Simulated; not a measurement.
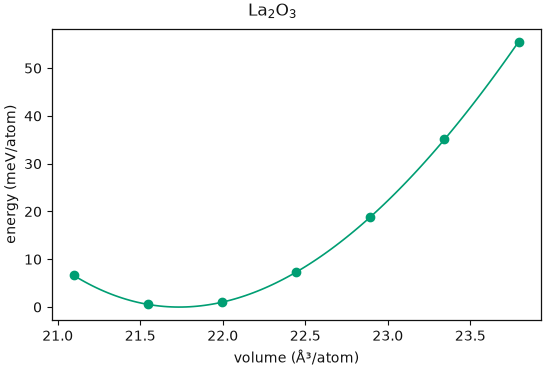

The picture above shows the energy against volume for La₂O₃, space group P-62m (No. 189).

Structure:
```cif
data_structure
_symmetry_space_group_name_H-M 'P 1'
_symmetry_Int_Tables_number 1
_cell_length_a 6.2668
_cell_length_b 6.2668
_cell_length_c 3.2998
_cell_angle_alpha 90.000
_cell_angle_beta 90.000
_cell_angle_gamma 120.000
_cell_volume 112.23
loop_
_atom_site_label
_atom_site_type_symbol
_atom_site_fract_x
_atom_site_fract_y
_atom_site_fract_z
_atom_site_occupancy
La1 La 0.66667 0.33333 0.50000 1
La2 La 0.33333 0.66667 0.50000 1
O1 O 0.50801 0.00000 0.00000 1
O2 O 0.00000 0.50801 0.00000 1
O3 O 0.49199 0.49199 0.00000 1
```

Computed with an electronic-structure code: all-electron LAPW DFT, no spin polarisation; energies at scaled volumes of the given cell, shape and fractions fixed, counted from the fit's minimum, third-order Birch-Murnaghan fit. Level: LDA.

k mesh 5×5×8; occupations Fermi–Dirac; smearing width 0.05 eV; potentials all electron LAPW, scalar relativistic; program settings basis error eV/atom 0.002.

This calculation gives: equilibrium volume 21.74 Å³/atom and bulk modulus 107 GPa.

Now the level changes from LDA to PBEsol. How do these quantities change?

The equilibrium volume rises from 21.74 to 22.21 Å³/atom (+2.2 %) and the bulk modulus falls from 107 to 101 GPa (−5.6 %).

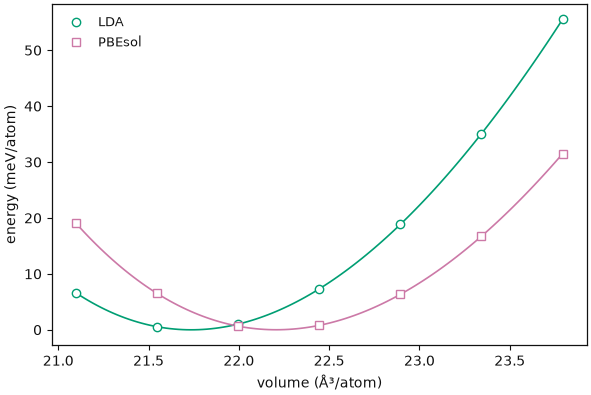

The two results together.

For both, limits of the calculation: the atomic fractions, and in a volume scan the shape, are frozen while scaling, which makes layered, chain and framework solids too stiff.

V0 and the bulk modulus come from third-order Birch–Murnaghan fits.

Wall time of the runs with 5 atoms in the input: LDA equation of state, 2.2 min; PBEsol equation of state, 2.3 min. They ran on 4 threads of Intel Xeon at 2.7 GHz. This isn't a like-for-like benchmark. The hosts were shared, so the times are rough. The program was a development build.
